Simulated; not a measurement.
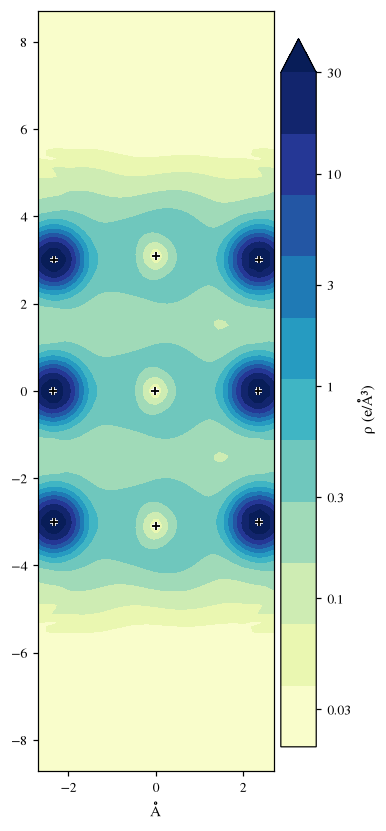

The valence pseudo-density on a plane through atoms (crosses mark nuclei in the plane).

Theory: DFT PBE, scalar-relativistic, plane waves, PAW.

Candidates:
A. CuO, a = 4.16 Å, b = 4.18 Å, c = 5.15 Å, α = 90.00°, β = 90.00°, γ = 90.00°. Space group Cccm; computed without spin polarisation.
B. SiNi (slab), a = 3.26 Å, b = 4.71 Å, c = 24.17 Å, α = 90.00°, β = 90.00°, γ = 90.00°. Computed without spin polarisation.
C. In$_{19}$P$_{18}$ (cell charge +1, with a compensating background) (cell with a defect), a = 10.04 Å, b = 10.04 Å, c = 10.04 Å, α = 77.89°, β = 77.89°, γ = 77.89°. 

Q: Which system is this?

A: Candidate B: SiNi on the (100) plane of the calculation cell, a cut from vacuum to vacuum, which holds Si and Ni. Si–Ni (2.34 Å): the density is about 0.48 e/Å³ at the midpoint. Si–Ni (2.37 Å): ρ is about 0.4 e/Å³ halfway.

Cost: 3 timed runs behind this (inputs of 4 to 37 atoms) needed 65 s to 9.1 min of wall time each, on 2 to 4 threads of various Arm Neoverse and Intel Xeon processors. The hosts were shared, so the times are rough. The program was a development build.
